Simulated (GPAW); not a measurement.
System: Se, space group P3_121, 3 atoms in the cell; a = 4.366 Å, c = 4.954 Å (hexagonal axes). Starting point: RPBE, the program's PAW data sets (release 1.2.1) made for this functional, no spin polarisation, no spin-orbit coupling, 3×3×3 k mesh, 500 eV cutoff, Fermi-Dirac smearing of 0.001 eV (GPAW 26.7.0). Many-body step: G0W0 with response cutoff 150 eV, frequency model plasmon pole and response bands 341, extrapolated in the response cutoff.

In RPBE the smallest gap over these k points is 1.59 eV, with direct gaps of 1.77 eV at (0.33, −0.33, 0.33), 2.35 eV at Γ and 2.45 eV at (0.00, 0.00, 0.33).

Q: What does G0W0 give?

A: Over the k points that were corrected, the smallest gap goes from 1.59 eV in RPBE ((0.33, −0.33, 0.33) to (0.00, 0.00, 0.33)) to 2.28 eV in G0W0 ((0.33, −0.33, 0.33) to (0.00, 0.00, 0.33)), a change of +0.69 eV (+44 %). Counted from the valence top, the lowest empty level moves by +0.70 eV at (0.33, −0.33, 0.33), +0.85 eV at Γ and +0.69 eV at (0.00, 0.00, 0.33): a spread of 0.16 eV on a mean of 0.75 eV, so one scissor shift describes this level only roughly. Only two empty levels a point were corrected, so a higher one could drop under them. The top filled level also moves against the valence top, by −0.10 eV at (0.00, 0.00, 0.33). The quasiparticle weight (renormalisation factor) lies between 0.77 and 0.79 for the top filled and first empty levels.

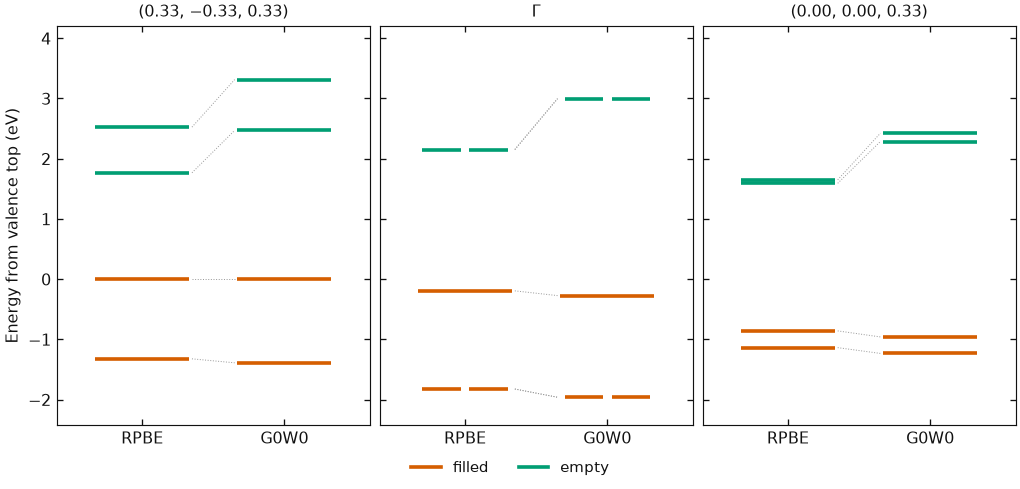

Levels at (0.33, −0.33, 0.33), Γ and (0.00, 0.00, 0.33) in RPBE and in G0W0, each set counted from its own valence top. Degenerate partners of corrected states are drawn at the same energy at named points, and can be missing at the others.

```csv
k point,RPBE direct gap (eV),G0W0 direct gap (eV)
"(0.33, −0.33, 0.33)",1.77,2.47
Γ,2.35,3.27
"(0.00, 0.00, 0.33)",2.45,3.24
```

The k mesh is coarse (spacing up to 0.55 Å⁻¹), so the values aren't converged. The quasiparticle gap is taken among the few k points that were corrected. The long-wavelength limit can be off by a per cent or two. An odd mesh through Γ misses points on the zone boundary, where band edges often lie. Spin-orbit coupling is left out, which matters for Se. The mesh is finite, so these values aren't fully converged.

Time and hardware: the GPAW run behind this (3 atoms in its input) needed 11 min of wall time on one thread of Intel Xeon 6975P-C (Granite Rapids). The host was shared with other jobs, which can slow a run.
